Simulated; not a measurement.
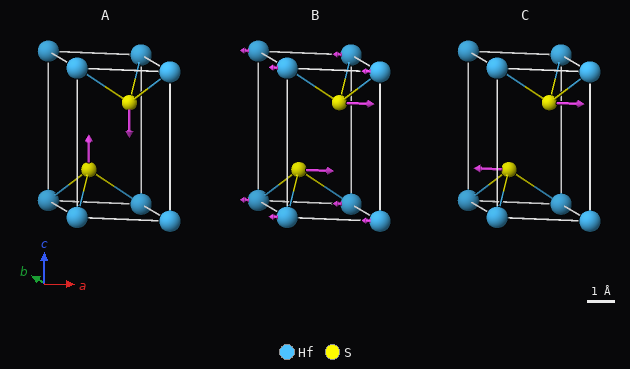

Three optical modes of solid HfS₂ at the zone centre, in no order (one member of each degenerate set). The pink arrows give the relative displacements of the atoms. Style: ball-and-stick. Shown: the cell of the calculation, slightly off an axis.

Method: DFT PBE+D3(BJ), scalar-relativistic, plane waves, PAW. (plane-wave cutoff 420 eV; k-point mesh 12 × 12 × 6; occupations fixed; no spin polarisation)

Frequencies are those without the non-analytic (LO–TO) term.

### Rank the modes by frequency, softest first.

B (151 cm⁻¹), C (257 cm⁻¹), A (331 cm⁻¹). B, E_u: The S sublattice moves against the Hf sublattice, along a; the kinetic energy is shared as S 74 %, Hf 26 %. C, E_g: The Hf atoms stay at rest; all motion is along a; atoms of one kind move against one another, with no net shift of their sublattice. A, A₁g: The Hf atoms stay at rest; all motion is along c; atoms of one kind move against one another, with no net shift of their sublattice.

Run time: the PBE+D3(BJ) phonon run behind this took 2.7 min of wall time on one thread of AMD EPYC 9R45 (Zen 5), with a peak memory of 1.7 GiB. Command: `dft run input.yaml --threads 1 --pin off --max-ram 3072MiB --backend cpu --events-out ev --progress --plain --runs-dir out`. The host was shared, and the program was a development build.
